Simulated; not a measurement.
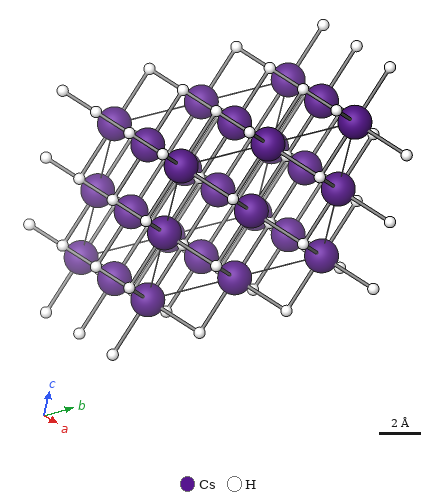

Starting frame of a dynamics run of a 16-atom cell of CsH (built on the measured structure type). Style: ball-and-stick. Shown: the reduced simulation cell, slightly off an axis. Bonds to atoms that aren't drawn are left out. Lengths and directions refer to the drawn axes.

All numbers below come from DFT, PBE, plane waves, PAW.

Input
```yaml
crystal:
  lattice:
    - [0.0, 6.3784023395, 6.3784023395]
    - [6.3784023395, 0.0, 6.3784023395]
    - [6.3784023395, 6.3784023395, 0.0]
  atoms:
    - { symbol: Cs, position: [0.0, 0.0, 0.0] }
    - { symbol: H, position: [0.25, 0.25, 0.25] }
    - { symbol: Cs, position: [0.0, 0.0, 0.5] }
    - { symbol: H, position: [0.25, 0.25, 0.75] }
    - { symbol: Cs, position: [0.0, 0.5, 0.0] }
    - { symbol: H, position: [0.25, 0.75, 0.25] }
    - { symbol: Cs, position: [0.0, 0.5, 0.5] }
    - { symbol: H, position: [0.25, 0.75, 0.75] }
    - { symbol: Cs, position: [0.5, 0.0, 0.0] }
    - { symbol: H, position: [0.75, 0.25, 0.25] }
    - { symbol: Cs, position: [0.5, 0.0, 0.5] }
    - { symbol: H, position: [0.75, 0.25, 0.75] }
    - { symbol: Cs, position: [0.5, 0.5, 0.0] }
    - { symbol: H, position: [0.75, 0.75, 0.25] }
    - { symbol: Cs, position: [0.5, 0.5, 0.5] }
    - { symbol: H, position: [0.75, 0.75, 0.75] }
kpoints:
  mp_grid: { grid: [2, 2, 2] }
hamiltonian:
  xc: pbe
scf:
  occupations: { method: fermi_dirac, width: 0.02 }
md:
  ensemble: npt_langevin
  temperature: 100
  timestep: 1.0
  n_steps: 40
  initial_velocities: maxwell_boltzmann
  seed: 4273
```

Launched with:
```bash
dft run input.yaml --threads 4 --pin off --max-ram 3686MiB --backend cpu --events-out ev --progress --plain --runs-dir out
```

### What does the trajectory do?

Over the second half the temperature averages 84 K (spread ±17 K). The potential energy in the second half lies on average 3.9 meV per atom above the first frame. The mean pressure there is 0.1 GPa. The volume ends +4.0 % from the start. In the second half of the run the atoms are, in the root-mean-square, this far from where they began (common drift taken out): H 0.14 Å, Cs 0.06 Å. The run lasts only 40 fs, too short to tell vibration from diffusion. The conserved quantity stays between 0 and 0.013 meV per atom of its start. A straight-line fit has a slope that amounts to −0.0014 meV per atom over 40 fs (under 0.1 % of the mean kinetic energy), and the ripple about it is 0.2 % of the kinetic energy's fluctuation. With a drift under 2 % and a ripple under 7 %, the integration is accurate.

Along the run (each row but the first and the last is the mean over the interval that it begins):

```tsv
time (fs)	potential energy (meV/atom)	T (K)	p (GPa)
0.0	0.0	94	0.3
4.0	1.7	77	0.3
8.0	3.9	64	0.3
12.0	5.4	51	0.3
16.0	5.9	55	0.2
20.0	5.5	57	0.2
24.0	4.7	71	0.1
28.0	3.6	89	0.1
32.0	3.0	101	0.0
36.0	3.0	100	0.0
40.0	3.4	97	0.0
```

The paths of the atoms, magnified 2 times:

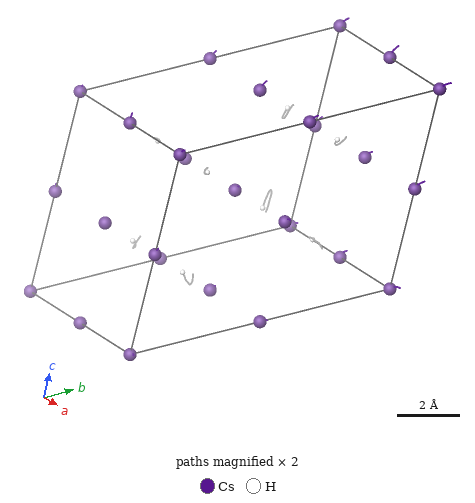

Cost: the PBE dynamics run behind this (16 atoms in its input) took 3.3 min of wall time on 4 threads of Arm Neoverse N1, with a peak memory of 1.3 GiB. The host was shared with other jobs. The program was a development build.
